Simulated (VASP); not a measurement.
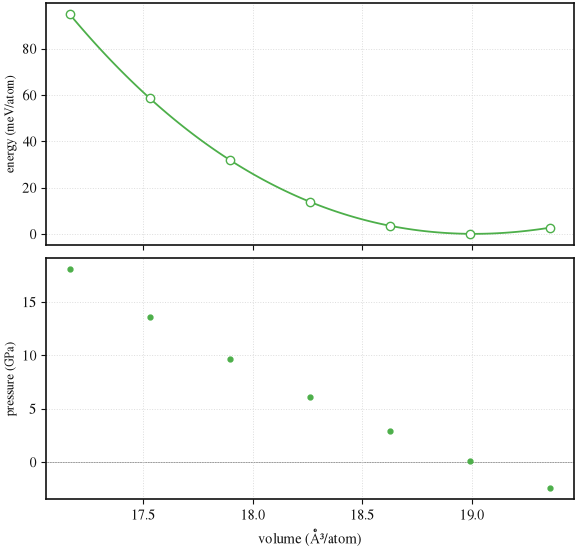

Figure. Energy and pressure against volume for PtS₂, space group P-3m1 (No. 164).

A third-order Birch–Murnaghan fit gives V0 = 19.01 Å³/atom, B0 = 139 GPa and B′ = 4.8. The energy is 94.71 meV/atom at volume 17.17 Å³/atom and 2.67 meV/atom at 19.36 Å³/atom; the lowest computed point is at volume 18.99 Å³/atom (0.01 meV/atom). The pressure falls from 18.08 GPa at volume 17.17 Å³/atom to −2.48 GPa at 19.36 Å³/atom, and changes sign near 19.00 Å³/atom.

Method: plane-wave DFT, no spin polarisation; energies at scaled volumes of the given cell, shape and fractions fixed, counted from the fit's minimum, third-order Birch-Murnaghan fit (VASP 6.6.1). Level: PBEsol.

```csv
setting,value
k mesh,9×9×5
occupations,Fermi–Dirac
smearing width,0.05 eV
potentials,"VASP PAW PBE potentials, recommended"
wave cutoff,520 eV
```

The given structure:
```xyz
3
Lattice="3.5432 0.0000 0.0000 -1.7716 3.0685 0.0000 0.0000 0.0000 5.0388" Properties=species:S:1:pos:R:3 pbc="T T T"
Pt    0.0000    0.0000    0.0000
S     1.7716    1.0228    3.8950
S     0.0000    2.0457    1.1438
```

Note: spin-orbit coupling left out, heavy elements; the atomic fractions, and in a volume scan the shape, are frozen while scaling, which makes layered, chain and framework solids too stiff.

Wall time of the runs with 3 atoms in the input: PBEsol equation of state (6 runs), 19 s to 2.3 min each; PBEsol single point, 21 s. They ran on one MPI rank of Intel Xeon 6975P-C (Granite Rapids). Launch command: `mpirun -np 1 vasp_std > vasp.out`. Each time covers all that its run computed. The hosts were shared, so the times are rough.
